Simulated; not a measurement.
Geometry relaxation, with input and output: Mg (part 1 of 2)

The run: geometry relaxation of Mg (slab, 16 atoms in the cell). Method and program: DFT PBE+D3(BJ), scalar-relativistic, plane waves, PAW, no spin polarisation.

The structure derives from an entry of the Crystallography Open Database. The input holds or restrains some coordinates. It belongs to a series of runs on one base structure; here: clean slab, lower planes held. Figures and captions count atoms from 1; the log counts them from 0 in places.

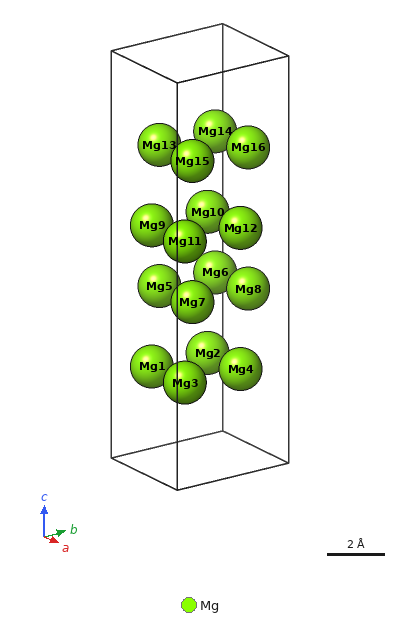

Fig. 1: The input geometry (spheres-only view of the cell of the calculation, with the vacuum cut short, seen slightly off an axis; atoms are numbered from 1 in the order of the input). An atom can appear more than once, as a periodic image.

## The input
```yaml
crystal:
  lattice:
    - [6.2975027379, 0.0, 0.0]
    - [-3.1487513689, 5.4537973514, 0.0]
    - [0.0, 0.0, 23.5818793496]
  atoms:
    - { symbol: Mg, position: [0.3333333333, 0.1666666667, 0.3392435302] }
    - { symbol: Mg, position: [0.3333333333, 0.6666666667, 0.3392435302] }
    - { symbol: Mg, position: [0.8333333333, 0.1666666667, 0.3392435302] }
    - { symbol: Mg, position: [0.8333333333, 0.6666666667, 0.3392435302] }
    - { symbol: Mg, position: [0.1666666667, 0.3333333333, 0.4464145101] }
    - { symbol: Mg, position: [0.1666666667, 0.8333333333, 0.4464145101] }
    - { symbol: Mg, position: [0.6666666667, 0.3333333333, 0.4464145101] }
    - { symbol: Mg, position: [0.6666666667, 0.8333333333, 0.4464145101] }
    - { symbol: Mg, position: [0.3333333333, 0.1666666667, 0.5535854899] }
    - { symbol: Mg, position: [0.3333333333, 0.6666666667, 0.5535854899] }
    - { symbol: Mg, position: [0.8333333333, 0.1666666667, 0.5535854899] }
    - { symbol: Mg, position: [0.8333333333, 0.6666666667, 0.5535854899] }
    - { symbol: Mg, position: [0.1666666667, 0.3333333333, 0.6607564698] }
    - { symbol: Mg, position: [0.1666666667, 0.8333333333, 0.6607564698] }
    - { symbol: Mg, position: [0.6666666667, 0.3333333333, 0.6607564698] }
    - { symbol: Mg, position: [0.6666666667, 0.8333333333, 0.6607564698] }
basis:
  ecutwfc: 420
kpoints:
  mp_grid: { grid: [4, 4, 1] }
hamiltonian:
  xc: pbe
  dispersion: d3bj
scf:
  occupations: { method: gaussian, width: 0.1 }
output:
  forces: true
  eigenvalues: true
  write_density: true
  write_potential: true
  elf: true
  volumetric_format: npy
relax:
  adjacent_minimum: "off"
  f_tol: 0.03
  max_steps: 70
  constraints: [{ sites: [0, 1, 2, 3, 4, 5, 6, 7] }]
efield:
  axis: 3
  dipole_correction: true
  ramp_width: 0.04
```

Launch command:
```bash
dft run input.yaml --threads 4 --pin off --max-ram 10240MiB --backend cpu --events-out ev --progress --plain --runs-dir out
```

## The program's output
```
Engine: dft, aarch64-unknown-linux-gnu
Pseudopotentials: kind: paw
Pseudopotential: Mg, paw, valence charge 10, recommended cutoff 420 eV (normal), Mg.paw
Functional definition: PBE
  parameter kappa = 0.804
  parameter beta = 0.06672455060314922
  exchange = pbe_x(kappa = kappa, mu = beta*pi^2/3)
  correlation = pbe_c(beta = beta)
Crystal: 16 atoms, lattice volume = 809.927 Å³
Basis set: ecut = 420 eV, 15931 PW (Γ), exchange–correlation on 90×90×320 points (8 copies of the dense FFT grid, shifted against one another)
Bands: 96, of which v1, the nominal top of the filled ones, is band 80 counted from 1 (79 counted from 0)
Symmetry: 24 space group operations
k-points: 4 of 16 (time reversal used)
Non-local potential: Mg, projectors of the file, l = 0: 3, l = 1: 2, l = 2: 1
PAW form: soft (Blöchl's): semilocal exchange-correlation on the pseudo side does not see the compensation charge
PAW one-centre angular grid: Mg, 110 points (default); XC on 64 Gauss nodes
Initial density: superposition of atomic densities (neutral atoms: chi_scale 0, normalization atom), corrected by the library's trained network
Initial wavefunctions: pseudopotential atomic-orbital guess
Functional: x = pbe(κ = 0.804, μ = 0.2195149727645171), c = pbe(β = 0.06672455060314922)
SCF iter   1: F=—  HF=-30782.218962 eV  |F-HF|=—  |Δ(HF+E_count)|=         —  Δρ=1.00e-3  dr2=1.23e-1  ethr=1.77e-3  p=0.000 e·Å  D=6.10e-14 V/Å  ΔV_dip=-0.00 eV  dr2_dipole=5.87e-11  V_vac-E_F(+/−)=4.03/4.03 eV  ⟨swp⟩=13.5  Hψ=1974  notcnv=0  defer=3
efield: sawtooth ramp at fractional position 0.9800 (placed from the atoms, in the widest stretch of the axis that holds none; the zero of the levels goes with the place), width 0.0400; the density the first Hamiltonian is built on has a dipole p = 0.000 e·Å; the dipole correction subtracts the counter field D = 6.10e-14 V/Å, which shifts the + side's vacuum level by -0.00 eV against the − side's; the planar-averaged density in the ramp window peaks in size at 2.7e-5 e/Å³
preconditioner: auto → LDOS  [metal: Δε(μ)=0.044 eV  Ē_g=4.608 eV  σ=0.100 eV  W_gap=0.25  n_scr=122 (ndim 8)  ℏωp=7.4 eV  f_vac=0.506  D(μ)=10.24/eV (n_scr^D=52)  β→1.0]
SCF iter   2: F=—  HF=-30782.207470 eV  |F-HF|=—  |Δ(HF+E_count)|=   1.15e-2  Δρ=3.81e-4  dr2=1.27e-2  ethr=7.70e-5  p=-0.000 e·Å  D=-1.43e-7 V/Å  ΔV_dip=0.00 eV  dr2_dipole=7.65e-11  V_vac-E_F(+/−)=3.92/3.92 eV  ⟨swp⟩=2.0  Hψ=472  notcnv=0  defer=7
SCF iter   3: F=—  HF=-30782.206416 eV  |F-HF|=—  |Δ(HF+E_count)|=   1.05e-3  Δρ=1.61e-4  dr2=1.33e-3  ethr=7.95e-6  p=-0.000 e·Å  D=-1.61e-7 V/Å  ΔV_dip=0.00 eV  dr2_dipole=1.25e-10  V_vac-E_F(+/−)=3.84/3.84 eV  ⟨swp⟩=2.0  Hψ=401  notcnv=0  defer=7
SCF iter   4: F=—  HF=-30782.206357 eV  |F-HF|=—  |Δ(HF+E_count)|=   5.91e-5  Δρ=5.70e-5  dr2=7.83e-5  ethr=8.30e-7  p=-0.000 e·Å  D=-2.41e-7 V/Å  ΔV_dip=0.00 eV  dr2_dipole=9.09e-12  V_vac-E_F(+/−)=3.82/3.82 eV  ⟨swp⟩=2.2  Hψ=475  notcnv=0  defer=7
iter 5 did not close the SCF: its close was put off for the readings that it lacked (scf_convergence_deferred on its scf_iter line)
SCF iter   5: F=-30782.206367 eV  HF=-30782.206366 eV  |F-HF|=1.20e-6  |Δ(HF+E_count)|=   8.41e-6  Δρ=1.56e-5  dr2=4.31e-6  ethr=4.89e-8  p=-0.000 e·Å  D=-1.39e-7 V/Å  ΔV_dip=0.00 eV  dr2_dipole=1.26e-11  V_vac-E_F(+/−)=3.81/3.81 eV  ⟨swp⟩=2.8  Hψ=645  notcnv=0  defer=7
SCF iter   6: F=-30782.206367 eV  HF=-30782.206368 eV  |F-HF|=3.72e-7  |Δ(HF+E_count)|=   1.89e-6  Δρ=4.41e-6  dr2=7.30e-7  ethr=2.69e-9  p=-0.000 e·Å  D=-5.37e-8 V/Å  ΔV_dip=0.00 eV  dr2_dipole=1.44e-12  V_vac-E_F(+/−)=3.81/3.81 eV  ⟨swp⟩=28.8  Hψ=3010  notcnv=0
SCF 1 converged in 6 iterations: F = -30782.206367 eV  dr2 = 7.30e-7
  greatest PAW one-centre occupation: 1.000 electrons in one spin orbital (limit 2), on the Mg atom at site 11 (counted from 0), in its partial waves of l = 0
relax step   1: F+E_penalty+E_count = -30782.20636725 eV  Δ(F+E_penalty+E_count) = +0.000e0 eV  max|allowed force component| = 5.115e-2 eV/Å  Δτ_max = 0.0000 Å  (6 SCF iters, dr2 threshold 2.25e-5 eV, accepted)
Initial density: handed on by an earlier stage of this run
Initial wavefunctions: those handed on with the density
iter 1 solved again at ethr=2.86e-6 eV; its pass at ethr=3.10e-3 eV (dr2=4.58e-3 eV) is discarded
SCF iter   1: F=—  HF=-30782.209097 eV  |F-HF|=—  |Δ(HF+E_count)|=         —  Δρ=2.06e-4  dr2=3.86e-3  ethr=2.86e-6  p=-0.000 e·Å  D=-2.87e-8 V/Å  ΔV_dip=0.00 eV  dr2_dipole=5.74e-4  V_vac-E_F(+/−)=3.81/3.81 eV  ⟨swp⟩=3.0  Hψ=1017  notcnv=0  defer=40
efield: sawtooth ramp at fractional position 0.9800 (handed on by an earlier solve), width 0.0400; the density the first Hamiltonian is built on has a dipole p = -0.000 e·Å; the dipole correction subtracts the counter field D = -2.87e-8 V/Å, which shifts the + side's vacuum level by +0.00 eV against the − side's; the planar-averaged density in the ramp window peaks in size at 8.1e-7 e/Å³
preconditioner: auto → LDOS  [metal: Δε(μ)=0.020 eV  Ē_g=4.584 eV  σ=0.100 eV  W_gap=0.11  n_scr=122 (ndim 8)  ℏωp=7.4 eV  f_vac=0.506  D(μ)=12.01/eV (n_scr^D=66)  β→1.0]
SCF iter   2: F=—  HF=-30782.208658 eV  |F-HF|=—  |Δ(HF+E_count)|=   4.39e-4  Δρ=1.19e-4  dr2=6.22e-4  ethr=2.41e-6  p=-0.000 e·Å  D=-7.58e-5 V/Å  ΔV_dip=0.00 eV  dr2_dipole=8.27e-5  V_vac-E_F(+/−)=3.81/3.81 eV  ⟨swp⟩=2.0  Hψ=403  notcnv=0  defer=40
SCF iter   3: F=—  HF=-30782.208633 eV  |F-HF|=—  |Δ(HF+E_count)|=   2.56e-5  Δρ=2.82e-5  dr2=1.07e-4  ethr=3.89e-7  p=-0.000 e·Å  D=-1.63e-5 V/Å  ΔV_dip=0.00 eV  dr2_dipole=3.91e-5  V_vac-E_F(+/−)=3.81/3.81 eV  ⟨swp⟩=2.0  Hψ=403  notcnv=0  defer=40
SCF iter   4: F=—  HF=-30782.208609 eV  |F-HF|=—  |Δ(HF+E_count)|=   2.36e-5  Δρ=9.85e-6  dr2=1.97e-5  ethr=6.67e-8  p=0.000 e·Å  D=2.21e-5 V/Å  ΔV_dip=-0.00 eV  dr2_dipole=7.32e-6  V_vac-E_F(+/−)=3.81/3.81 eV  ⟨swp⟩=2.0  Hψ=376  notcnv=0  defer=40
SCF iter   5: F=—  HF=-30782.208339 eV  |F-HF|=—  |Δ(HF+E_count)|=   2.70e-4  Δρ=2.09e-6  dr2=7.24e-7  ethr=1.23e-8  p=0.000 e·Å  D=3.73e-5 V/Å  ΔV_dip=-0.00 eV  dr2_dipole=4.65e-7  V_vac-E_F(+/−)=3.81/3.81 eV  ⟨swp⟩=2.0  Hψ=392  notcnv=0  defer=40
SCF iter   6: F=-30782.208339 eV  HF=-30782.208339 eV  |F-HF|=4.09e-8  |Δ(HF+E_count)|=   2.88e-8  Δρ=5.93e-7  dr2=2.66e-8  ethr=6.25e-11  p=0.000 e·Å  D=4.94e-5 V/Å  ΔV_dip=-0.00 eV  dr2_dipole=1.99e-8  V_vac-E_F(+/−)=3.81/3.81 eV  ⟨swp⟩=23.0  Hψ=2593  notcnv=0
SCF 2 converged in 6 iterations: F = -30782.208339 eV  dr2 = 2.66e-8
  greatest PAW one-centre occupation: 1.000 electrons in one spin orbital (limit 2), on the Mg atom at site 7 (counted from 0), in its partial waves of l = 0
relax step   2: F+E_penalty+E_count = -30782.20833932 eV  Δ(F+E_penalty+E_count) = -1.972e-3 eV  max|allowed force component| = 9.540e-3 eV/Å  Δτ_max = 0.0114 Å  (6 SCF iters, accepted)
```

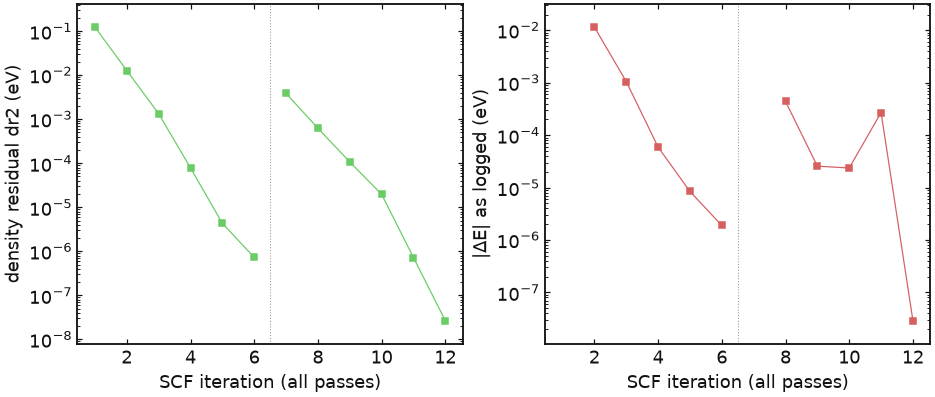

Fig. 2: Convergence of the self-consistent field: density residual dr2 and size of the energy change against the SCF iteration. The dotted lines part the SCF passes of the relaxation: geometry steps, rejected trials and re-solves on a re-selected basis. The passes take 6 and 6 iterations.

```
WARN: The output density's exchange-correlation potential varies sharply where the density is thin. Do not read a vacuum level from v_tot or v_xc, or from such a field of the output density. On a cell that repeats whose density bears no net charge and no dipole along the vacuum's axis use v_es (v_loc + v_h of the components); under efield.dipole_correction with no amplitude use v_es + v_field, which holds any external_charges[].barrier, or the levels of the report's work_function block, which leave it out; under a non-zero efield.amplitude the vacuum is tilted and has no level; on a cell that repeats and bears such a dipole with no correction it is tilted too, and efield.dipole_correction with no amplitude gives each side of its ramp a level where efield: is served; in a cell that repeats whose density bears a net charge (total_charge, or a fill off its count) it is curved and has none; of a slab under crystal.periodic whose density bears no net charge use v_es, which has a level on each side, short of where the two are joined; of another it falls or rises all the way out and has none; of a slab beside external_charges read slab_vacuum_level instead, which it has where they leave it neutral. The grid or the basis barely resolves most such structure, and the values can differ between equally converged runs; as a rule a tighter scf.convergence.dr2_threshold does not remove it. Where the density itself ripples (under the LDA too) a higher basis.ecutwfc lessens it. The files hold the spikes' plane waves up to the density's cutoff. Files: v_tot_of_output_density and the like, and their columns of v_z.tsv (output.write_potential); v_xc_of_output_density and the like, and their columns of v_comp_z.tsv (output.write_potential_components). Measured: with its Gaussian average of σ = 0.25 Å subtracted twice, the exchange-correlation potential is over 0.1 eV at 5756 of the grid points where the equally averaged density (valence and model cores) is under 1e-3 e/Å³, and 0.947 eV at the most among them, at an averaged density of 5.6e-8 e/Å³. The input density's (outcome.potential() and, of a run that writes arrays, v_tot and v_xc) is over 0.1 eV, so measured, at 9 points of its own thin density, 0.104 eV at the most. See output.write_potential in the manual, Limitations
SCF converged after 6 iterations
Free energy (F): -30782.208339 eV
Harris-Foulkes:  -30782.208339 eV  (|F-HF|=4.09e-8)
Internal energy: -30782.149244 eV  (E = F + TS)
E sigma→0 (E₀):  -30782.178792 eV
Entropy (-TS):   -0.059095 eV (-3.693 meV/atom)
Fermi energy:    0.428746 eV
Dipole field:    D = 0.000144 V/Å  (p = 0.000643 e·Å, saw-weighted, corrected)
Work function:   Φ+ = 3.8102 eV   Φ− = 3.8136 eV
Levels:          The Fermi level and band energies are counted from a zero that moves with the ramp; work functions are not
--- Per-component energies (eV) ---
  E_band       = -6519.042034
  E_kinetic    = 1196.729515
  E_local      = -115227.288421  (includes V_loc(G=0)·N_el)
  E_nonlocal   = 1532.162951
  E_hartree    = 53507.231415
  E_xc         = -452.733234
  E_vxc        = -583.921657  (∫ρ·V_xc dr)
  E_paw        = -4679.880012  (= ΣΔE_a)
  E_vpaw       = -451.208488  (= ΣTr[D̂ρ^β])
  E_aug_tail   = -0.000048  (compensation charges beyond the density's cutoff)
  E_efield     = 0.000000  (sawtooth field / dipole correction)
  E_vefield    = 0.000021  (∫n·V_field dr)
  E_ewald      = 33345.360704
  E_disp       = -3.732115  (pairwise vdW)
  E_smearing   = -0.059095  (= −TS)
  E_closure    = -0.000000  (closes the sum)
  Σ components = -30782.208339   (vs F -30782.208339, Δ=0.00e0)
--- Forces (eV/Å), atoms counted from 1 ---
  atom   1  Mg     0.00000000     0.00000000    -0.03855148
  atom   2  Mg     0.00000000     0.00000000    -0.03855148
  atom   3  Mg     0.00000000     0.00000000    -0.03855148
  atom   4  Mg     0.00000000     0.00000000    -0.03855148
  atom   5  Mg    -0.00000000    -0.00000000     0.03401072
  atom   6  Mg    -0.00000000    -0.00000000     0.03401072
  atom   7  Mg     0.00000000    -0.00000000     0.03401072
  atom   8  Mg     0.00000000    -0.00000000     0.03401072
  atom   9  Mg    -0.00000000     0.00000000    -0.00500099
  atom  10  Mg    -0.00000000     0.00000000    -0.00500099
  atom  11  Mg    -0.00000000     0.00000000    -0.00500099
  atom  12  Mg    -0.00000000    -0.00000000    -0.00500099
  atom  13  Mg     0.00000000    -0.00000000     0.00954011
  atom  14  Mg     0.00000000    -0.00000000     0.00954011
  atom  15  Mg     0.00000000    -0.00000000     0.00954011
  atom  16  Mg    -0.00000000    -0.00000000     0.00954011
  max |Σ_I F_I| component: 6.55e-6 eV/Å
--- Band table (eV) ---
```

A run of the PBE+D3(BJ) relaxation behind this (16 atoms in its input) took 18 s on 4 threads of Arm Neoverse V1, with a peak memory of 1.4 GiB. The host was shared, and the program was a development build.
